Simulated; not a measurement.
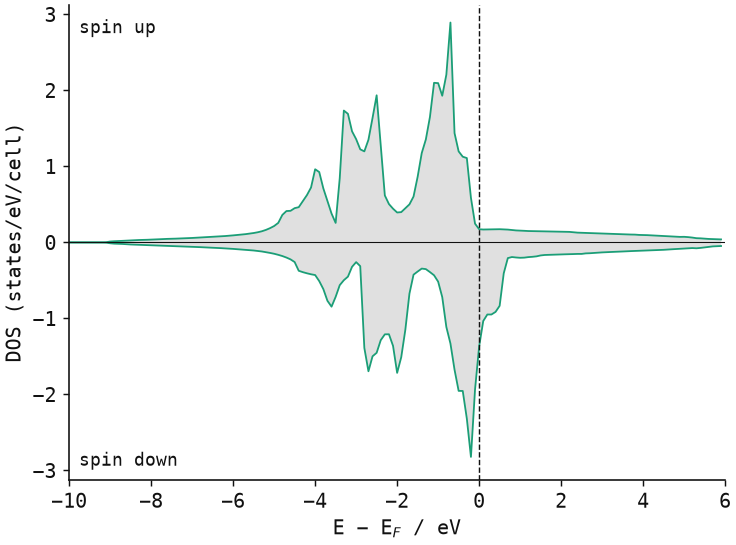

Density of states of bcc Ni, space group Im-3m (No. 229), 1 atom in the primitive cell (cubic a = 2.767 Å). Method: PBEsol, all-electron LAPW, collinear spin, ferromagnetic start, no spin-orbit coupling, 13×13×13 k mesh in the self-consistent step, Fermi-Dirac smearing of 0.05 eV. Energies are counted from the Fermi level. Spin-down states are drawn negative.

It is a metal. The density of states is about 1.6 per eV and cell at the Fermi level (mean within 0.1 eV) and changes fast nearby: within 0.3 eV it runs from 1.1 to 3.4 per eV and cell. The two spin channels differ: the cell has a net moment of 0.6 μB, with spin up in the majority.

The density of states comes from the program's own step for it, whose mesh and broadening can differ from those of the self-consistent step. The run ends ferromagnetic, with 0.59 μB a cell. This isn't the form of Ni at room conditions, which is fcc.

Time and hardware: the run behind this took 7.3 s of wall time on 2 threads of Arm Neoverse V2, with a peak memory of 0.33 GiB. The host was shared, so the time is rough. The program was a development build.
